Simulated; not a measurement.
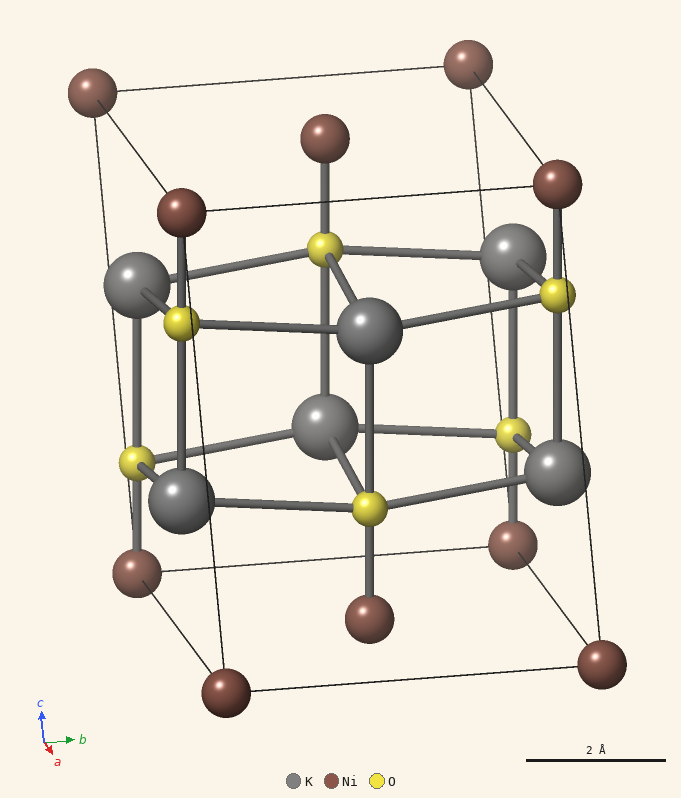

The crystal in a ball-and-stick representation, seen slightly off an axis. One cell (the run's own, in a reduced setting) is framed, with atoms on its boundary repeated.

```
CELL_PARAMETERS angstrom
-3.95250 -3.95250 0.00000
-3.95250 3.95250 0.00000
1.97625 1.97625 -6.41871
ATOMIC_POSITIONS crystal
K 0.84260 0.50000 0.68520
K 0.34260 0.00000 0.68520
K 0.65740 0.00000 0.31480
K 0.15740 0.50000 0.31480
Ni 0.00000 0.00000 0.00000
Ni 0.50000 0.50000 0.00000
O 0.63140 0.50000 0.26280
O 0.13140 0.00000 0.26280
O 0.86860 0.00000 0.73720
O 0.36860 0.50000 0.73720
```

Computed with DFT, PAW plane waves, r2SCAN. Settings: a cutoff energy of 500 eV, k-points about 0.37 Å⁻¹ apart, Fermi-Dirac smearing of 0.08 eV, collinear spins.

> What magnetic order and moments does the run give?

In the lowest state found: antiferromagnetic (within this cell). Site moments: 1 Ni +1.3 μB and 1 Ni −1.3 μB. The net spin moment of the whole cell is 0.0 μB.

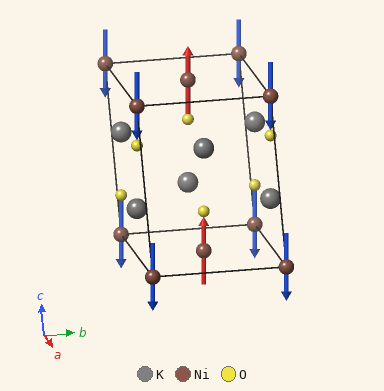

Arrows are the site magnetic moments above 0.25 μB (those induced on non-metal atoms are left out); longer means larger, and red and blue are up and down (without spin-orbit coupling the axis itself is arbitrary).

The structure is a structure as deposited in the Crystallography Open Database; no relaxation was done. A calculation with the program used it as input.

Time and hardware: the run behind this (10 atoms in its input) took 3.8 min of wall time on 2 threads (processor not recorded). The program was a development build.
